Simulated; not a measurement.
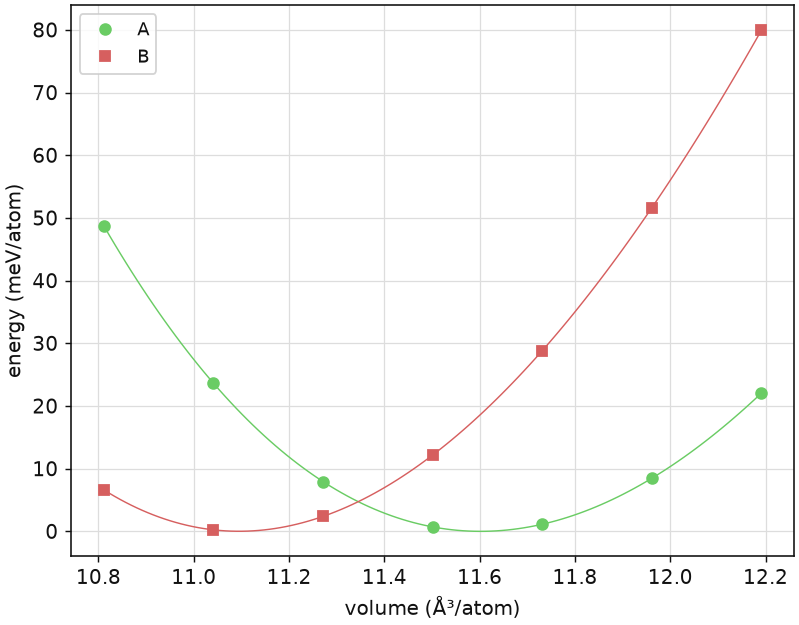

The figure compares two calculations of the energy against volume, each curve from its own zero. The first is for Cr, space group Cmcm (No. 63).

The cell holds 2 atoms.

Calculation: plane-wave DFT, collinear spins; energies at scaled volumes of the given cell, shape and fractions fixed, counted from the fit's minimum, third-order Birch-Murnaghan fit. Level: r2SCAN, collinear spin.

k mesh 13×13×7; occupations Fermi–Dirac; smearing width 0.05 eV; potentials built-in PAW; wave cutoff 500 eV; density cutoff 2000 eV.

In the second, the level changes from r2SCAN to LDA. The second calculation uses wave cutoff 420.0 eV.

> Which of A and B is the second calculation, and what did the change do?

B. The equilibrium volume falls from 11.60 to 11.10 Å³/atom (−4.3 %) and the bulk modulus rises from 257 to 279 GPa (+8.6 %).

For r2SCAN, limits of the calculation: state may lie high; the atomic fractions, and in a volume scan the shape, are frozen while scaling, which makes layered, chain and framework solids too stiff.

For LDA, limits of the calculation: the atomic fractions, and in a volume scan the shape, are frozen while scaling, which makes layered, chain and framework solids too stiff.

V0 and the bulk modulus come from third-order Birch–Murnaghan fits.

Wall times with 2 atoms in the input: LDA single point (7 runs), 15 to 19 s each; r2SCAN single point (7 runs), 22 to 29 s each; LDA equation of state, 1.9 min; r2SCAN equation of state, 2.9 min. They ran on 2 threads of Intel Xeon Platinum 8375C (Ice Lake) or Intel Xeon at 2.5 GHz (Skylake/Cascade Lake). Each time covers all that its run computed. The hosts were shared with other jobs. The program was a development build.
